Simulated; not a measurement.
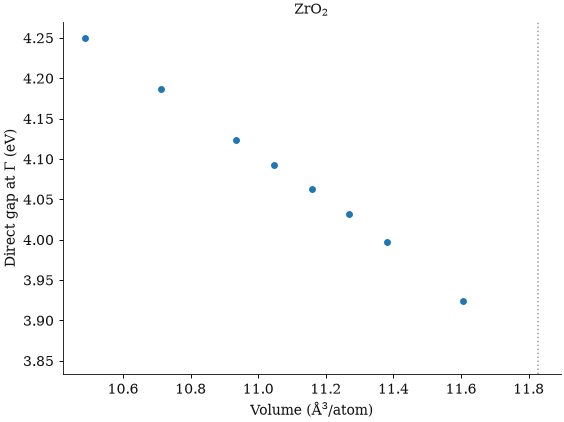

Direct gap at Γ. One run is left out (dotted line).

System: ZrO₂, space group P4_2/nmc, 6 atoms in the cell. The cell is scaled at fixed shape and fractional positions. At 11.16 Å³/atom, a = 3.596 Å, c = 5.177 Å (tetragonal axes). PBEsol, all-electron LAPW, no spin polarisation, no spin-orbit coupling, 6×6×4 k mesh, Fermi-Dirac smearing of 0.01 eV.

| volume | Γ (eV) | pressure (GPa) |
| --- | --- | --- |
| 10.49 Å³/atom | 4.25 | 14.8 |
| 10.71 Å³/atom | 4.19 | 8.6 |
| 10.93 Å³/atom | 4.12 | 3.0 |
| 11.05 Å³/atom | 4.09 | 0.4 |
| 11.16 Å³/atom | 4.06 | −2.0 |
| 11.27 Å³/atom | 4.03 | −4.3 |
| 11.38 Å³/atom | 4.00 | −6.6 |
| 11.60 Å³/atom | 3.92 | −10.6 |

**Fill in the row for 11.83 Å³/atom.**

A fit through the other points against the logarithm of the volume gives 3.87 eV at Γ (a straight line). The run itself gives 3.85 eV, within 0.02 eV of the estimate.

**What is the deformation potential dE/d ln V?**

A straight line against ln V has a slope of −3.3 eV at Γ.

The smallest gap over all k points computed is 4.13, 4.07, 4.02, 3.99, 3.96, 3.93, 3.90, 3.84 and 3.77 eV in turn; it lies up to 0.12 eV under the lowest value plotted. LDA, GGA and most meta-GGA functionals understate gaps. The usual form of ZrO2 is monoclinic.

Run times: 9 timed runs behind this (inputs of 6 atoms) took 24 to 50 s of wall time each (median 46 s), on 2 threads of Arm Neoverse V1 or Intel Xeon Platinum 8488C (Sapphire Rapids). Launch command: `dft run input.yaml --threads 2 --pin off --max-ram 8192MiB --backend cpu --events-out ev --progress --plain --runs-dir out`. The hosts were shared, so the times are rough. The program was a development build.
